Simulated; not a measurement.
Input

```
crystal:
  lattice:
    - [4.8247076605, -1.5417565243, 5.7191861568]
    - [6.2274305688, 4.6252695729, 0.0114918265]
    - [-1.4027229082, 6.1670260973, 5.7076943303]
  atoms:
    - { symbol: Mg, position: [0.7030123513, 0.4671057316, 0.0834432859], spin: 0.2 }
    - { symbol: Ga, position: [0.9647967349, 0.2150301331, 0.8299265839] }
    - { symbol: Ga, position: [0.4647967349, 0.7150301331, 0.3299265839] }
    - { symbol: Ga, position: [0.2147967349, 0.9650301331, 0.5799265839] }
    - { symbol: Ga, position: [0.0352032651, 0.7849698669, 0.1700734161] }
    - { symbol: Ga, position: [0.2852032651, 0.5349698669, 0.9200734161] }
    - { symbol: Ga, position: [0.7852032651, 0.0349698669, 0.4200734161] }
    - { symbol: Ga, position: [0.5352032651, 0.2849698669, 0.6700734161] }
    - { symbol: Ga, position: [0.9009744931, 0.4160269661, 0.4132233987] }
    - { symbol: Ga, position: [0.1509744931, 0.1660269661, 0.1632233987] }
    - { symbol: Ga, position: [0.6509744931, 0.6660269661, 0.6632233987] }
    - { symbol: Ga, position: [0.4009744931, 0.9160269661, 0.9132233987] }
    - { symbol: Ga, position: [0.8490255069, 0.8339730339, 0.8367766013] }
    - { symbol: Ga, position: [0.0990255069, 0.5839730339, 0.5867766013] }
    - { symbol: Ga, position: [0.5990255069, 0.0839730339, 0.0867766013] }
    - { symbol: Ga, position: [0.3490255069, 0.3339730339, 0.3367766013] }
    - { symbol: O, position: [0.4272193128, 0.8997574408, 0.6819867476] }
    - { symbol: O, position: [0.6772193128, 0.6497574408, 0.4319867476] }
    - { symbol: O, position: [0.1772193128, 0.1497574408, 0.9319867476] }
    - { symbol: O, position: [0.9285183877, 0.4041886548, 0.1845302106], spin: 0.2 }
    - { symbol: O, position: [0.3227806872, 0.3502425592, 0.5680132524] }
    - { symbol: O, position: [0.5727806872, 0.1002425592, 0.3180132524] }
    - { symbol: O, position: [0.0727806872, 0.6002425592, 0.8180132524] }
    - { symbol: O, position: [0.8227806872, 0.8502425592, 0.0680132524] }
    - { symbol: O, position: [0.6644312304, 0.6841116776, 0.8877100431], spin: 0.2 }
    - { symbol: O, position: [0.9124557019, 0.4349469245, 0.6519037321] }
    - { symbol: O, position: [0.4124557019, 0.9349469245, 0.1519037321] }
    - { symbol: O, position: [0.1624557019, 0.1849469245, 0.4019037321] }
    - { symbol: O, position: [0.0875442981, 0.5650530755, 0.3480962679] }
    - { symbol: O, position: [0.3375442981, 0.3150530755, 0.0980962679] }
    - { symbol: O, position: [0.8375442981, 0.8150530755, 0.5980962679] }
    - { symbol: O, position: [0.5875442981, 0.0650530755, 0.8480962679] }
    - { symbol: O, position: [0.7503553589, 0.2416837803, 0.5063260045] }
    - { symbol: O, position: [0.0003553589, 0.9916837803, 0.2563260045] }
    - { symbol: O, position: [0.5003553589, 0.4916837803, 0.7563260045] }
    - { symbol: O, position: [0.2503553589, 0.7416837803, 0.0063260045] }
    - { symbol: O, position: [0.9996446411, 0.0083162197, 0.7436739955] }
    - { symbol: O, position: [0.2496446411, 0.7583162197, 0.4936739955] }
    - { symbol: O, position: [0.7353404596, 0.2712595092, 0.9972407388], spin: 0.2 }
    - { symbol: O, position: [0.5058163616, 0.5107704087, 0.23565785], spin: 0.2 }
  host:
    lattice:
      - [6.2274305688, -1.5417565243, 0.0114918265]
      - [6.2274305688, 1.5417565243, 0.0114918265]
      - [-1.4027229082, 0.0, 5.7076943303]
    atoms:
      - { symbol: Ga, position: [0.089913434, 0.089913434, 0.7947233188] }
      - { symbol: Ga, position: [0.910086566, 0.910086566, 0.2052766812] }
      - { symbol: Ga, position: [0.6585007296, 0.6585007296, 0.3141978918] }
      - { symbol: Ga, position: [0.3414992704, 0.3414992704, 0.6858021082] }
      - { symbol: O, position: [0.1634883768, 0.1634883768, 0.1092060604] }
      - { symbol: O, position: [0.8365116232, 0.8365116232, 0.8907939396] }
      - { symbol: O, position: [0.1737013132, 0.1737013132, 0.564359434] }
      - { symbol: O, position: [0.8262986868, 0.8262986868, 0.435640566] }
      - { symbol: O, position: [0.4960195696, 0.4960195696, 0.2566813634] }
      - { symbol: O, position: [0.5039804304, 0.5039804304, 0.7433186366] }
basis:
  ecutwfc: 420
  xc_grid: 2
kpoints:
  mp_grid: { grid: [2, 2, 2], shift: [0.5, 0.5, 0.5] }
hamiltonian:
  xc: pbe
scf:
  occupations: { method: gaussian, width: 0.01 }
output:
  forces: true
  stress: false
  eigenvalues: true
  populations: true
  charged_corrections: { defect_position: [0.71479673, 0.46503013, 0.07992658] }
  write_density: true
  write_potential: true
  elf: true
  volumetric_format: npy
magnetization:
  spin_polarized: true
relax:
  adjacent_minimum: "off"
  f_tol: 0.025
  max_steps: 60
```

Command:

```sh
dft run input.yaml --threads 8 --pin off --max-ram 22528MiB --backend cpu --events-out ev --progress --plain --runs-dir out
```

The fields are those of the run's last geometry, not of the input's.

Spin-polarised.

Level of theory: DFT PBE, scalar-relativistic, plane waves, PAW.

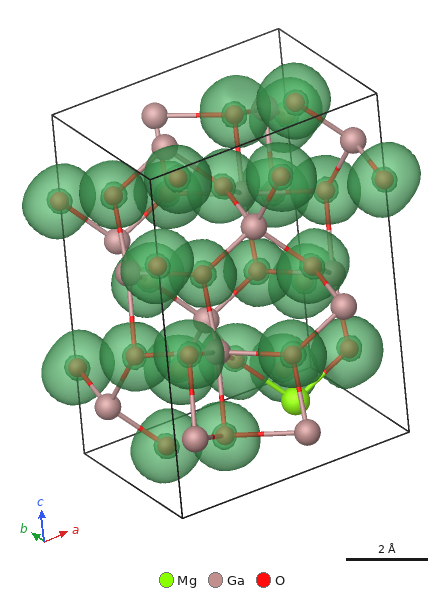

MgGa₁₅O₂₄ (cell with a defect). Isosurface of the electron localisation function at 0.65 (green), seen slightly off an axis. Core shells and regions of very low density are left out. Sticks mark near contacts.

Core electrons are frozen (PAW), and the valence fields are smoothed inside the atomic spheres.

Question: Where are the electrons localised?

Answer: The ELF exceeds this value in 24 regions wrapped around O (the valence shell of each), counted in one cell of 40 atoms. Regions shared between cells count once.

Values along the shortest contacts:
Ga–O (1.84 Å): the ELF peaks at about 0.80 in the valence shell of O, 0.6 Å from its nucleus, and is about 0.40 at the midpoint. Mg–O (1.93 Å): the ELF peaks at about 0.85 in the valence shell of O, 0.7 Å from its nucleus, and is about 0.35 at the midpoint (a largely ionic contact).

Time and hardware: the PBE relaxation behind this (40 atoms in its input) took 7.8 min of wall time on 8 threads of AMD EPYC (Zen 3), with a peak memory of 3.7 GiB. The machine was shared with other jobs. The program was a development build.
